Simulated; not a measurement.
**Run report: Ag$_{12}$I, geometry relaxation (part 1 of 2)**

System: Ag$_{12}$I (slab, 13 atoms in the cell).
Method: DFT PBE+D3(BJ), scalar-relativistic, plane waves, PAW, no spin polarisation.

The structure derives from an entry of the Crystallography Open Database. The input holds or restrains some coordinates.

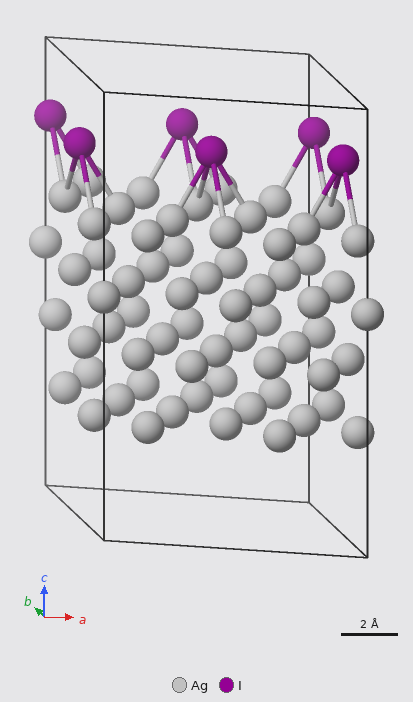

*The starting structure (ball-and-stick view of the 2 × 2 repeat of the cell, with the vacuum cut short, seen slightly off an axis). An atom can appear more than once, as a periodic image.*

Input:
```yaml
crystal:
  lattice:
    - [4.9888483875, 0.0, 0.0]
    - [-2.4944241938, 4.3204694392, 0.0]
    - [0.0, 0.0, 26.0552970503]
  atoms:
    - { symbol: Ag, position: [0.0, 0.3333333333, 0.3262292494] }
    - { symbol: Ag, position: [0.3333333333, 0.0, 0.3262292494] }
    - { symbol: Ag, position: [0.6666666667, 0.6666666667, 0.3262292494] }
    - { symbol: Ag, position: [0.3333333333, 0.3333333333, 0.4164898087] }
    - { symbol: Ag, position: [0.6666666667, 0.0, 0.4164898087] }
    - { symbol: Ag, position: [0.0, 0.6666666667, 0.4164898087] }
    - { symbol: Ag, position: [0.6666666667, 0.3333333333, 0.5061894409] }
    - { symbol: Ag, position: [0.0, 0.0, 0.5061894409] }
    - { symbol: Ag, position: [0.3333333333, 0.6666666667, 0.5061894409] }
    - { symbol: Ag, position: [0.0, 0.3333333333, 0.5967823538] }
    - { symbol: Ag, position: [0.3333333333, 0.0, 0.5967823538] }
    - { symbol: Ag, position: [0.6666666667, 0.6666666667, 0.5967823538] }
    - { symbol: I, position: [0.0, 0.8333333333, 0.6911969365] }
basis:
  ecutwfc: 420
kpoints:
  mp_grid: { grid: [6, 6, 1] }
hamiltonian:
  xc: pbe
  dispersion: d3bj
scf:
  occupations: { method: gaussian, width: 0.1 }
output:
  forces: true
  eigenvalues: true
  write_density: true
  write_potential: true
  elf: true
  volumetric_format: npy
relax:
  adjacent_minimum: "off"
  f_tol: 0.03
  max_steps: 70
  constraints: [{ sites: [0, 1, 2, 3, 4, 5] }]
efield:
  axis: 3
  dipole_correction: true
```

Hardware: 4 threads of Intel Xeon (Sapphire Rapids), 64 GiB of memory available, shared host.

Run as:
```bash
dft run input.yaml --threads 4 --pin off --max-ram 10240MiB --backend cpu --events-out ev --progress --plain --runs-dir out
```

Output:
```
Engine: dft, x86_64-unknown-linux-gnu
Pseudopotentials: kind: paw
Pseudopotential: Ag, paw, valence charge 19, recommended cutoff 420 eV (normal), Ag.paw
Pseudopotential: I, paw, valence charge 17, recommended cutoff 420 eV (normal), I.paw
Functional definition: PBE
  parameter kappa = 0.804
  parameter beta = 0.06672455060314922
  exchange = pbe_x(kappa = kappa, mu = beta*pi^2/3)
  correlation = pbe_c(beta = beta)
Crystal: 13 atoms, lattice volume = 561.600 Å³
Basis set: ecut = 420 eV, 11013 PW (Γ), exchange–correlation on 72×72×360 points (8 copies of the dense FFT grid, shifted against one another)
Bands: 147, of which v1, the nominal top of the filled ones, is band 123 counted from 1 (122 counted from 0)
Symmetry: 2 space group operations
Space group: Cm (ITA 8), of the structure as read, at distance tolerance 8.3e-5 Å
k-points: 13 of 36 (time reversal used)
Non-local potential: Ag, projectors of the file, l = 0: 3, l = 1: 2, l = 2: 2, l = 3: 1
Non-local potential: I, projectors of the file, l = 0: 2, l = 1: 2, l = 2: 2, l = 3: 2
PAW form: soft (Blöchl's): semilocal exchange-correlation on the pseudo side does not see the compensation charge
PAW one-centre angular grid: Ag, 590 points (default); XC on 64 Gauss nodes
PAW one-centre angular grid: I, 590 points (default); XC on 64 Gauss nodes
Initial density: superposition of atomic densities (neutral atoms: chi_scale 0, normalization atom), corrected by the library's trained network
Initial wavefunctions: pseudopotential atomic-orbital guess
Functional: x = pbe(κ = 0.804, μ = 0.2195149727645171), c = pbe(β = 0.06672455060314922)
SCF iter   1: F=—  HF=-98604.413833 eV  |F-HF|=—  |Δ(HF+E_count)|=         —  Δρ=1.79e-3  dr2=1.54e-1  ethr=1.77e-3  p=-0.112 e·Å  D=-3.62e-2 V/Å  ΔV_dip=0.94 eV  dr2_dipole=4.21e-2  V_vac-E_F(+/−)=5.36/4.42 eV  ⟨swp⟩=7.0  Hψ=7766  notcnv=0  defer=110
efield: sawtooth ramp at fractional position 0.9587 (placed from the atoms, in the widest stretch of the axis that holds none; the zero of the levels goes with the place), width 0.1000; the density the first Hamiltonian is built on has a dipole p = -0.112 e·Å; the dipole correction subtracts the counter field D = -3.62e-2 V/Å, which shifts the + side's vacuum level by +0.94 eV against the − side's; the planar-averaged density in the ramp window peaks in size at 1.9e-5 e/Å³
preconditioner: auto → LDOS  [metal: Δε(μ)=0.007 eV  Ē_g=9.467 eV  σ=0.100 eV  W_gap=0.04  n_scr=108 (ndim 8)  ℏωp=18.5 eV  f_vac=0.547  D(μ)=2.39/eV (n_scr^D=6)  β→1.0]
SCF iter   2: F=—  HF=-98604.425513 eV  |F-HF|=—  |Δ(HF+E_count)|=   1.17e-2  Δρ=2.03e-3  dr2=5.40e-2  ethr=6.27e-5  p=-0.099 e·Å  D=-3.19e-2 V/Å  ΔV_dip=0.83 eV  dr2_dipole=3.69e-3  V_vac-E_F(+/−)=5.23/4.40 eV  ⟨swp⟩=2.0  Hψ=3111  notcnv=0  defer=191
SCF iter   3: F=—  HF=-98604.417773 eV  |F-HF|=—  |Δ(HF+E_count)|=   7.74e-3  Δρ=5.76e-4  dr2=2.52e-3  ethr=2.20e-5  p=-0.097 e·Å  D=-3.14e-2 V/Å  ΔV_dip=0.82 eV  dr2_dipole=4.00e-6  V_vac-E_F(+/−)=5.23/4.41 eV  ⟨swp⟩=2.0  Hψ=2570  notcnv=0  defer=191
SCF iter   4: F=—  HF=-98604.417024 eV  |F-HF|=—  |Δ(HF+E_count)|=   7.48e-4  Δρ=1.16e-4  dr2=1.43e-4  ethr=1.03e-6  p=-0.099 e·Å  D=-3.18e-2 V/Å  ΔV_dip=0.83 eV  dr2_dipole=9.88e-6  V_vac-E_F(+/−)=5.23/4.40 eV  ⟨swp⟩=3.8  Hψ=4062  notcnv=0  defer=188
SCF iter   5: F=—  HF=-98604.417043 eV  |F-HF|=—  |Δ(HF+E_count)|=   1.87e-5  Δρ=5.45e-5  dr2=3.13e-5  ethr=5.83e-8  p=-0.099 e·Å  D=-3.21e-2 V/Å  ΔV_dip=0.84 eV  dr2_dipole=8.24e-6  V_vac-E_F(+/−)=5.23/4.40 eV  ⟨swp⟩=2.1  Hψ=2575  notcnv=0  defer=188
SCF iter   6: F=-98604.417036 eV  HF=-98604.417043 eV  |F-HF|=7.36e-6  |Δ(HF+E_count)|=   3.77e-7  Δρ=2.58e-5  dr2=7.35e-6  ethr=9.18e-9  p=-0.100 e·Å  D=-3.23e-2 V/Å  ΔV_dip=0.84 eV  dr2_dipole=3.12e-6  V_vac-E_F(+/−)=5.23/4.39 eV  ⟨swp⟩=21.5  Hψ=21302  notcnv=0
SCF 1 converged in 6 iterations: F = -98604.417036 eV  dr2 = 7.35e-6
  greatest PAW one-centre occupation: 1.000 electrons in one spin orbital (limit 2), on the Ag atom at site 8 (counted from 0), in its partial waves of l = 0
relax step   1: F+E_penalty+E_count = -98604.41703584 eV  Δ(F+E_penalty+E_count) = +0.000e0 eV  max|allowed force component| = 3.864e-1 eV/Å  Δτ_max = 0.0000 Å  (6 SCF iters, dr2 threshold 2.25e-5 eV, accepted)
Initial density: handed on by an earlier stage of this run
Initial wavefunctions: those handed on with the density
iter 1 solved again at ethr=3.90e-5 eV; its pass at ethr=3.10e-3 eV (dr2=9.55e-2 eV) is discarded
SCF iter   1: F=—  HF=-98604.451594 eV  |F-HF|=—  |Δ(HF+E_count)|=         —  Δρ=2.51e-3  dr2=8.07e-2  ethr=3.90e-5  p=-0.100 e·Å  D=-3.23e-2 V/Å  ΔV_dip=0.84 eV  dr2_dipole=4.12e-2  V_vac-E_F(+/−)=5.19/4.35 eV  ⟨swp⟩=2.0  Hψ=6335  notcnv=0  defer=237
efield: sawtooth ramp at fractional position 0.9587 (handed on by an earlier solve), width 0.1000; the density the first Hamiltonian is built on has a dipole p = -0.100 e·Å; the dipole correction subtracts the counter field D = -3.23e-2 V/Å, which shifts the + side's vacuum level by +0.84 eV against the − side's; the planar-averaged density in the ramp window peaks in size at 2.7e-6 e/Å³
preconditioner: auto → LDOS  [metal: Δε(μ)=0.030 eV  Ē_g=9.446 eV  σ=0.100 eV  W_gap=0.17  n_scr=108 (ndim 8)  ℏωp=18.5 eV  f_vac=0.551  D(μ)=2.60/eV (n_scr^D=6)  β→1.0]
SCF iter   2: F=—  HF=-98604.449396 eV  |F-HF|=—  |Δ(HF+E_count)|=   2.20e-3  Δρ=1.62e-3  dr2=2.23e-2  ethr=3.30e-5  p=-0.072 e·Å  D=-2.33e-2 V/Å  ΔV_dip=0.61 eV  dr2_dipole=1.64e-4  V_vac-E_F(+/−)=4.98/4.37 eV  ⟨swp⟩=2.0  Hψ=2697  notcnv=0  defer=237
SCF iter   3: F=—  HF=-98604.443983 eV  |F-HF|=—  |Δ(HF+E_count)|=   5.41e-3  Δρ=6.83e-4  dr2=4.95e-3  ethr=9.10e-6  p=-0.082 e·Å  D=-2.65e-2 V/Å  ΔV_dip=0.69 eV  dr2_dipole=2.40e-4  V_vac-E_F(+/−)=5.07/4.38 eV  ⟨swp⟩=2.4  Hψ=3209  notcnv=0  defer=237
SCF iter   4: F=—  HF=-98604.442349 eV  |F-HF|=—  |Δ(HF+E_count)|=   1.63e-3  Δρ=1.28e-4  dr2=1.51e-4  ethr=2.02e-6  p=-0.079 e·Å  D=-2.56e-2 V/Å  ΔV_dip=0.67 eV  dr2_dipole=1.12e-5  V_vac-E_F(+/−)=5.05/4.38 eV  ⟨swp⟩=2.0  Hψ=2695  notcnv=0  defer=237
SCF iter   5: F=—  HF=-98604.442299 eV  |F-HF|=—  |Δ(HF+E_count)|=   4.98e-5  Δρ=3.53e-5  dr2=1.01e-5  ethr=6.14e-8  p=-0.079 e·Å  D=-2.54e-2 V/Å  ΔV_dip=0.66 eV  dr2_dipole=1.55e-6  V_vac-E_F(+/−)=5.04/4.38 eV  ⟨swp⟩=3.0  Hψ=2736  notcnv=0  defer=237
SCF iter   6: F=-98604.442300 eV  HF=-98604.442300 eV  |F-HF|=1.33e-7  |Δ(HF+E_count)|=   7.50e-7  Δρ=9.07e-6  dr2=6.21e-7  ethr=3.81e-9  p=-0.079 e·Å  D=-2.53e-2 V/Å  ΔV_dip=0.66 eV  dr2_dipole=1.74e-8  V_vac-E_F(+/−)=5.04/4.38 eV  ⟨swp⟩=19.8  Hψ=17412  notcnv=0
SCF 2 converged in 6 iterations: F = -98604.442300 eV  dr2 = 6.21e-7
  Residual-converged pass: ⟨swp⟩=1.0  Hψ=1963  notcnv=0  max |occ|·‖R‖ = 7.1e-9 eV (tolerance 1.0e-8 eV)  dr2=6.21e-7  dr2_onsite=5.76e-8  max |Δocc| = 2.5e-11
relax step   2: F+E_penalty+E_count = -98604.44229967 eV  Δ(F+E_penalty+E_count) = -2.526e-2 eV  max|allowed force component| = 1.834e-1 eV/Å  Δτ_max = 0.1402 Å  (6 SCF iters, dr2 threshold 9.33e-6 eV, accepted)
SCF iter   1: F=—  HF=-98604.450039 eV  |F-HF|=—  |Δ(HF+E_count)|=         —  Δρ=5.39e-4  dr2=1.09e-3  ethr=2.37e-5  p=-0.079 e·Å  D=-2.53e-2 V/Å  ΔV_dip=0.66 eV  dr2_dipole=3.70e-6  V_vac-E_F(+/−)=5.05/4.39 eV  ⟨swp⟩=3.0  Hψ=3412  notcnv=0  defer=235
efield: sawtooth ramp at fractional position 0.9587 (handed on by an earlier solve), width 0.1000; the density the first Hamiltonian is built on has a dipole p = -0.079 e·Å; the dipole correction subtracts the counter field D = -2.53e-2 V/Å, which shifts the + side's vacuum level by +0.66 eV against the − side's; the planar-averaged density in the ramp window peaks in size at 2.5e-6 e/Å³
preconditioner: auto → LDOS  [metal: Δε(μ)=0.037 eV  Ē_g=9.409 eV  σ=0.100 eV  W_gap=0.20  n_scr=108 (ndim 8)  ℏωp=18.5 eV  f_vac=0.550  D(μ)=2.63/eV (n_scr^D=6)  β→1.0]
SCF iter   2: F=—  HF=-98604.449947 eV  |F-HF|=—  |Δ(HF+E_count)|=   9.24e-5  Δρ=4.10e-4  dr2=1.39e-3  ethr=4.44e-7  p=-0.078 e·Å  D=-2.52e-2 V/Å  ΔV_dip=0.66 eV  dr2_dipole=1.13e-5  V_vac-E_F(+/−)=5.04/4.39 eV  ⟨swp⟩=3.0  Hψ=4426  notcnv=0  defer=235
SCF iter   3: F=—  HF=-98604.449592 eV  |F-HF|=—  |Δ(HF+E_count)|=   3.54e-4  Δρ=1.31e-4  dr2=1.48e-4  ethr=4.44e-7  p=-0.078 e·Å  D=-2.50e-2 V/Å  ΔV_dip=0.65 eV  dr2_dipole=1.31e-5  V_vac-E_F(+/−)=5.04/4.39 eV  ⟨swp⟩=2.0  Hψ=3164  notcnv=0  defer=235
SCF iter   4: F=—  HF=-98604.449559 eV  |F-HF|=—  |Δ(HF+E_count)|=   3.38e-5  Δρ=3.27e-5  dr2=6.60e-6  ethr=6.02e-8  p=-0.078 e·Å  D=-2.51e-2 V/Å  ΔV_dip=0.65 eV  dr2_dipole=7.75e-9  V_vac-E_F(+/−)=5.04/4.38 eV  ⟨swp⟩=2.2  Hψ=3170  notcnv=0  defer=235
SCF iter   5: F=-98604.449557 eV  HF=-98604.449557 eV  |F-HF|=5.99e-7  |Δ(HF+E_count)|=   1.25e-6  Δρ=1.07e-5  dr2=7.07e-7  ethr=8.58e-10  p=-0.078 e·Å  D=-2.51e-2 V/Å  ΔV_dip=0.65 eV  dr2_dipole=2.05e-8  V_vac-E_F(+/−)=5.04/4.38 eV  ⟨swp⟩=19.2  Hψ=17145  notcnv=0
SCF 3 converged in 5 iterations: F = -98604.449557 eV  dr2 = 7.07e-7
relax step   3: F+E_penalty+E_count = -98604.44955667 eV  Δ(F+E_penalty+E_count) = -7.257e-3 eV  max|allowed force component| = 2.021e-2 eV/Å  Δτ_max = 0.0248 Å  (5 SCF iters, dr2 threshold 2.10e-6 eV, accepted)
iter 1 solved again at ethr=2.89e-10 eV; its pass at ethr=3.10e-3 eV (dr2=7.07e-7 eV) is discarded
SCF iter   1: F=—  HF=-98604.449562 eV  |F-HF|=—  |Δ(HF+E_count)|=         —  Δρ=1.07e-5  dr2=7.07e-7  ethr=2.89e-10  p=-0.078 e·Å  D=-2.51e-2 V/Å  ΔV_dip=0.65 eV  dr2_dipole=1.96e-8  V_vac-E_F(+/−)=5.04/4.38 eV  ⟨swp⟩=1.0  Hψ=4524  notcnv=0
efield: sawtooth ramp at fractional position 0.9587 (handed on by an earlier solve), width 0.1000; the density the first Hamiltonian is built on has a dipole p = -0.078 e·Å; the dipole correction subtracts the counter field D = -2.51e-2 V/Å, which shifts the + side's vacuum level by +0.65 eV against the − side's; the planar-averaged density in the ramp window peaks in size at 2.5e-6 e/Å³
preconditioner: auto → LDOS  [metal: Δε(μ)=0.037 eV  Ē_g=9.403 eV  σ=0.100 eV  W_gap=0.20  n_scr=108 (ndim 8)  ℏωp=18.5 eV  f_vac=0.550  D(μ)=2.65/eV (n_scr^D=6)  β→1.0]
SCF iter   2: F=—  HF=-98604.449558 eV  |F-HF|=—  |Δ(HF+E_count)|=   4.10e-6  Δρ=1.84e-5  dr2=1.93e-6  ethr=2.89e-10  p=-0.078 e·Å  D=-2.51e-2 V/Å  ΔV_dip=0.65 eV  dr2_dipole=3.04e-9  V_vac-E_F(+/−)=5.04/4.38 eV  ⟨swp⟩=2.2  Hψ=3265  notcnv=0
SCF iter   3: F=-98604.449557 eV  HF=-98604.449557 eV  |F-HF|=8.72e-9  |Δ(HF+E_count)|=   4.15e-7  Δρ=1.20e-6  dr2=1.07e-8  ethr=4.08e-11  p=-0.078 e·Å  D=-2.51e-2 V/Å  ΔV_dip=0.65 eV  dr2_dipole=2.08e-9  V_vac-E_F(+/−)=5.04/4.38 eV  ⟨swp⟩=11.3  Hψ=15065  notcnv=0
SCF 4 converged in 3 iterations: F = -98604.449557 eV  dr2 = 1.07e-8
relax step   4: F+E_penalty+E_count = -98604.44955717 eV  Δ(F+E_penalty+E_count) = -5.005e-7 eV  max|allowed force component| = 2.013e-2 eV/Å  Δτ_max = 0.0000 Å  (3 SCF iters, accepted)
```

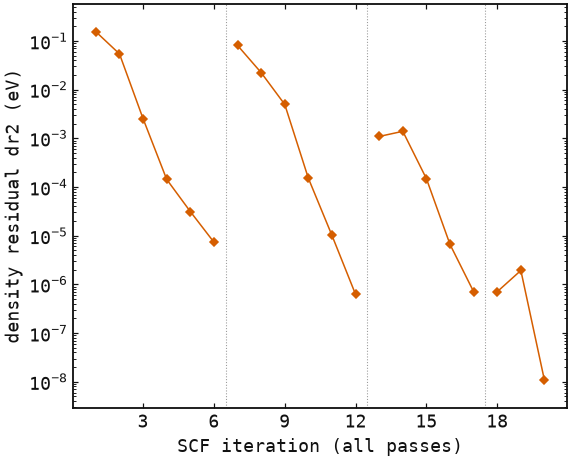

*Convergence of the self-consistent field: density residual dr2 against the SCF iteration. The dotted lines part the SCF passes of the relaxation: geometry steps, rejected trials and re-solves on a re-selected basis.*

The passes take 6, 6, 5 and 3 iterations.

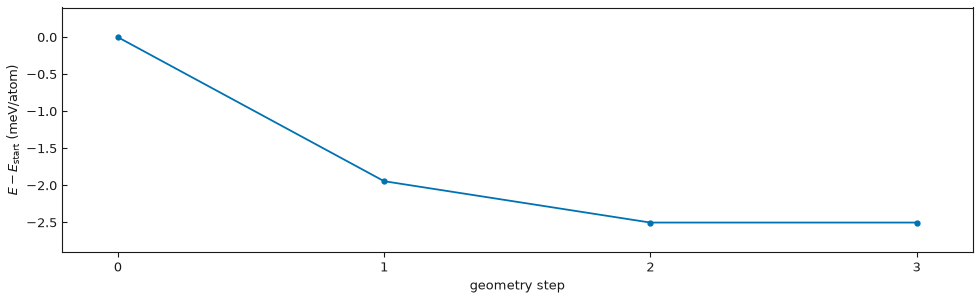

*Progress of the restrained relaxation, step by step (the first geometry is step 0 here and step 1 in the log).*

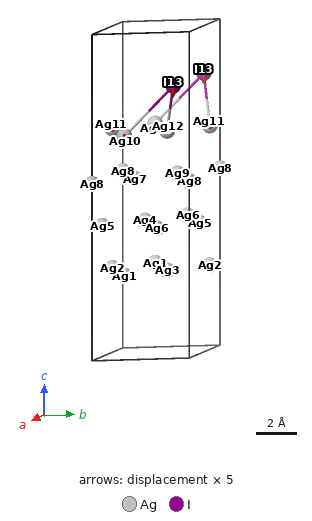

*The starting structure with the displacements as red arrows, magnified 5 times (ball-and-stick view of the cell of the calculation, with the vacuum cut short, seen slightly off an axis).*

After 3 geometry steps the energy has fallen by 2.5 meV per atom. Largest force component left free by the constraints: 0.39 eV/Å at the start, 0.02 eV/Å at the end. The largest move is that of I13, 0.12 Å. Largest moves by element: I 0.12 Å, Ag 0.05 Å. The cell doesn't change. Among the contacts that change: Ag10–I13 3.503 → 3.394 Å, Ag11–I13 2.851 → 2.800 Å. Among the angles that change: Ag10–I13–Ag10 90.8° → 94.4°, I13–Ag10–I13 90.8° → 94.4°, Ag11–I13–Ag12 60.7° → 63.6°. (Atoms are counted from 1 in the order of the input.)

```
WARN: The output density's exchange-correlation potential varies sharply where the density is thin. Do not read a vacuum level from v_tot or v_xc, or from such a field of the output density. On a cell that repeats whose density bears no net charge and no dipole along the vacuum's axis use v_es (v_loc + v_h of the components); under efield.dipole_correction with no amplitude use v_es + v_field, which holds any external_charges[].barrier, or the levels of the report's work_function block, which leave it out; under a non-zero efield.amplitude the vacuum is tilted and has no level; on a cell that repeats and bears such a dipole with no correction it is tilted too, and efield.dipole_correction with no amplitude gives each side of its ramp a level where efield: is served; in a cell that repeats whose density bears a net charge (total_charge, or a fill off its count) it is curved and has none; of a slab under crystal.periodic whose density bears no net charge use v_es, which has a level on each side, short of where the two are joined; of another it falls or rises all the way out and has none; of a slab beside external_charges read slab_vacuum_level instead, which it has where they leave it neutral. The grid or the basis barely resolves most such structure, and the values can differ between equally converged runs; as a rule a tighter scf.convergence.dr2_threshold does not remove it. Where the density itself ripples (under the LDA too) a higher basis.ecutwfc lessens it. The files hold the spikes' plane waves up to the density's cutoff. Files: v_tot_of_output_density and the like, and their columns of v_z.tsv (output.write_potential); v_xc_of_output_density and the like, and their columns of v_comp_z.tsv (output.write_potential_components). Measured: with its Gaussian average of σ = 0.25 Å subtracted twice, the exchange-correlation potential is over 0.1 eV at 157 of the grid points where the equally averaged density (valence and model cores) is under 1e-3 e/Å³, and 0.262 eV at the most among them, at an averaged density of 9.7e-4 e/Å³. The input density's (outcome.potential() and, of a run that writes arrays, v_tot and v_xc) is over 0.1 eV, so measured, at 157 points of its own thin density, 0.262 eV at the most. See output.write_potential in the manual, Limitations
SCF converged after 3 iterations
Free energy (F): -98604.449557 eV
Harris-Foulkes:  -98604.449557 eV  (|F-HF|=8.72e-9)
Internal energy: -98604.436298 eV  (E = F + TS)
E sigma→0 (E₀):  -98604.442927 eV
Entropy (-TS):   -0.013260 eV (-1.020 meV/atom)
Fermi energy:    4.094522 eV
Dipole field:    D = -0.025155 V/Å  (p = -0.078072 e·Å, saw-weighted, corrected)
Work function:   Φ+ = 5.0391 eV   Φ− = 4.3836 eV
Levels:          The Fermi level and band energies are counted from a zero that moves with the ramp; work functions are not
--- Per-component energies (eV) ---
  E_band       = -6219.603037
  E_kinetic    = 6519.973974
  E_local      = -433983.383102  (includes V_loc(G=0)·N_el)
  E_nonlocal   = 870.506249
  E_hartree    = 214341.080977
  E_xc         = -2345.625734
  E_vxc        = -2946.029598  (∫ρ·V_xc dr)
  E_paw        = -51642.195992  (= ΣΔE_a)
  E_vpaw       = -5357.725148  (= ΣTr[D̂ρ^β])
  E_aug_tail   = 0.003845  (compensation charges beyond the density's cutoff)
  E_efield     = 0.000982  (sawtooth field / dipole correction)
  E_vefield    = -5.097373  (∫n·V_field dr)
  E_ewald      = 167641.166531
  E_disp       = -5.964028  (pairwise vdW)
  E_smearing   = -0.013260  (= −TS)
  E_closure    = -0.000000  (closes the sum)
  Σ components = -98604.449557   (vs F -98604.449557, Δ=0.00e0)
--- Forces (eV/Å), atoms counted from 1 ---
  atom   1  Ag    -0.00069587     0.00120529    -0.00900064
  atom   2  Ag    -0.02656481    -0.01363372    -0.01119048
  atom   3  Ag     0.02508956     0.01618894    -0.01119048
  atom   4  Ag     0.01211033     0.03323381    -0.02481990
  atom   5  Ag    -0.03483649     0.00612906    -0.02481990
  atom   6  Ag     0.02489282    -0.04311564     0.07664269
  atom   7  Ag     0.00896065     0.00322983    -0.00714969
  atom   8  Ag    -0.00134558     0.00233061     0.00704153
  atom   9  Ag    -0.00727744    -0.00614523    -0.00714969
  atom  10  Ag     0.00102084    -0.00176815     0.02012874
  atom  11  Ag    -0.00054669    -0.00097651    -0.01069235
  atom  12  Ag     0.00111903    -0.00001481    -0.01069235
  atom  13  I     -0.00192747     0.00333847     0.01289861
  max |Σ_I F_I| component: 6.07e-6 eV/Å
--- Band table (eV; the first three rows and the last of 13) ---
```

Cost: the PBE+D3(BJ) relaxation behind this (13 atoms in its input) took 82 s on 4 threads of Intel Xeon Platinum 8488C (Sapphire Rapids). The machine was shared, and the program was a development build.
